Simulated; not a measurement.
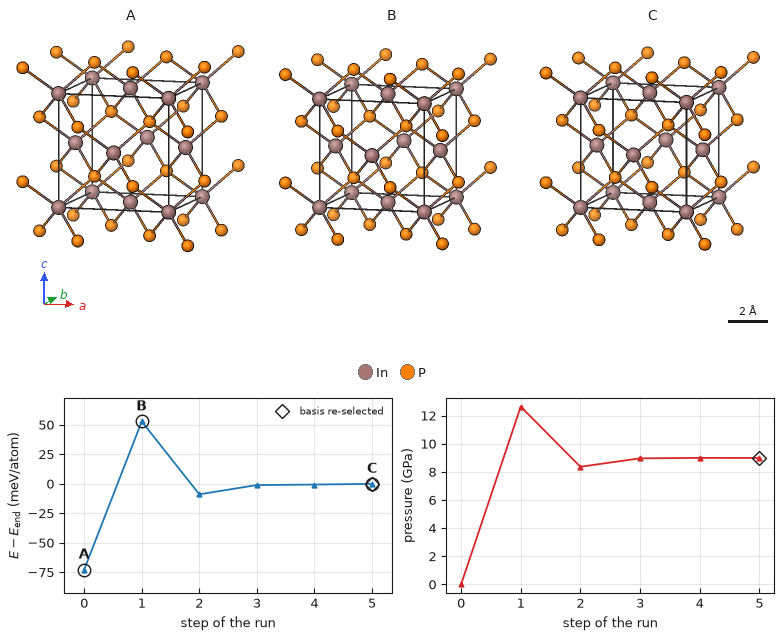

Frames of a relaxation of crystalline InP (set up in F-43m), marked on the history of the run. A ball-and-stick model of the conventional cell (4 times the calculation's cell), seen slightly off an axis. Lengths and directions refer to the drawn axes.

Case: relaxed at 9 GPa.

These are results of an electronic-structure code, DFT PBE, scalar-relativistic, plane waves, PAW, not measurements. Settings: plane-wave cutoff 420 eV; k-point mesh 10 × 10 × 10; occupations fixed; target pressure 9 GPa; no spin polarisation; cell and atoms relaxed; force threshold 0.001 eV/Å; at most 60 steps.

Question: What happens along the run?

Answer: Over 4 accepted moves (5 points after the start) the energy rises by 72.7 meV per atom. With the target pressure of 9 GPa, the enthalpy E + pV changes by −89.3 meV per atom. All forces vanish by symmetry, so only the cell relaxes. The pressure goes from 0.00 to 8.99 GPa. At 1 point the geometry stayed and the basis and grid were re-selected for the new cell (energy shift of 0.6 meV per atom at most each time). No atom moves by more than 0.005 Å relative to the cell. The volume changes by −10.9 %, with a = b = c 5.959 → 5.734 Å (−3.8 %). Among the contacts that change: In–P 2.580 → 2.483 Å. The space group stays F-43m (No. 216). Energy changes below include the shifts from bases selected anew. From step 0 to 1: volume −13.9 %, energy +126 meV per atom. From step 1 to 5: volume +3.5 %, energy −52.9 meV per atom.

| step | E − E(0), meV/atom | pressure, GPa | volume, Å³/atom | note |
| --- | --- | --- | --- | --- |
| 0 | 0.00 | 0.00 | 26.454 |  |
| 1 | 125.57 | 12.64 | 22.771 |  |
| 2 | 63.83 | 8.37 | 23.722 |  |
| 3 | 71.66 | 8.97 | 23.577 |  |
| 4 | 72.08 | 9.00 | 23.570 |  |
| 5 | 72.70 | 8.99 | 23.570 | same geometry, new basis |

The PBE cell relaxation behind this (2 atoms in its input) took 26 s (wall time) on one thread of Intel Xeon Platinum 8375C (Ice Lake), with a peak memory of 0.41 GiB. Command: `dft run input.yaml --threads 1 --pin off --max-ram 3072MiB --backend cpu --events-out ev --progress --plain --runs-dir out`. The host was shared, and the program was a development build.
